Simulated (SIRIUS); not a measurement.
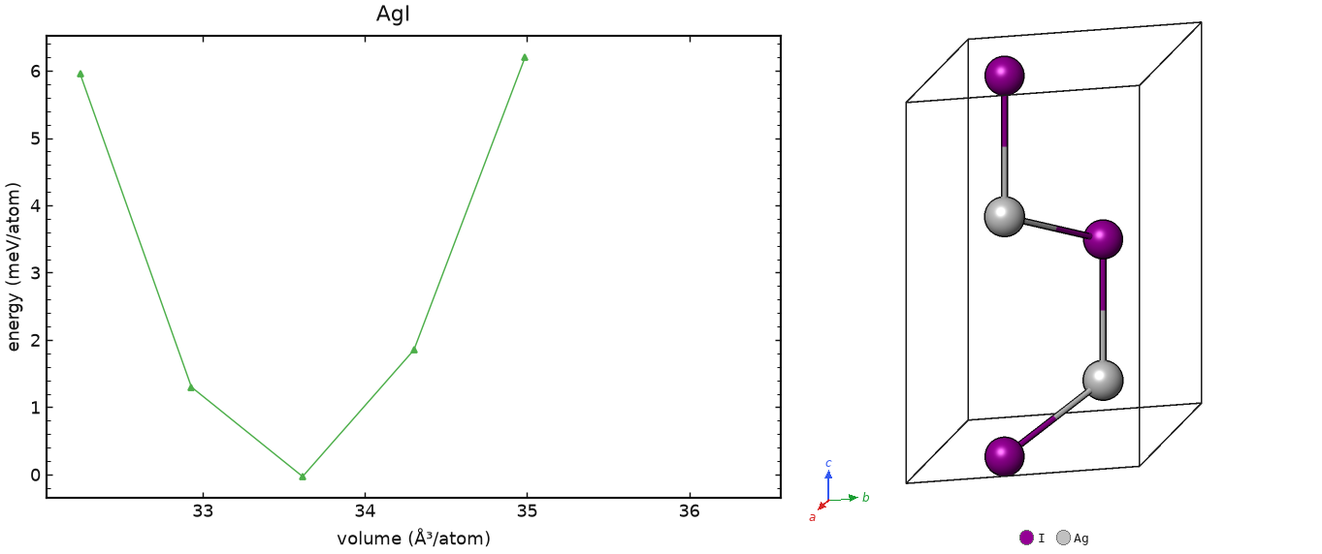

The picture above shows the energy against volume for AgI, space group P6_3mc (No. 186). The conventional cell is drawn beside the plot.

Cell as given: a = 4.590 Å, b = 4.590 Å, c = 7.520 Å, α = 90.00°, β = 90.00°, γ = 120.00°; 4 atoms.

Method: all-electron LAPW DFT, no spin polarisation; energies at scaled volumes of the given cell, shape and fractions fixed, counted from the fit's minimum, third-order Birch-Murnaghan fit (SIRIUS 7.12.0). Level: PBEsol.

```csv
setting,value
k mesh,7×7×4
occupations,Fermi–Dirac
smearing width,0.05 eV
potentials,all electron FP LAPW
program settings,"basis apw+lo standard, gk cutoff 3.48 1/bohr, pw cutoff 20 1/bohr"
```

The points at volume 35.67 Å³/atom and 36.36 Å³/atom are left out of the plot. What values does the calculation give there?

| volume (Å³/atom) | energy (meV/atom) |
| --- | --- |
| 35.67 | 12.96 |
| 36.36 | 21.45 |

Note: the atomic fractions, and in a volume scan the shape, are frozen while scaling, which makes layered, chain and framework solids too stiff.

A run of the PBEsol equation of state behind this (4 atoms in its input) needed 54 min of wall time on one thread of Intel Xeon at 2.5 GHz (Skylake/Cascade Lake). The host was shared, so the time is rough.
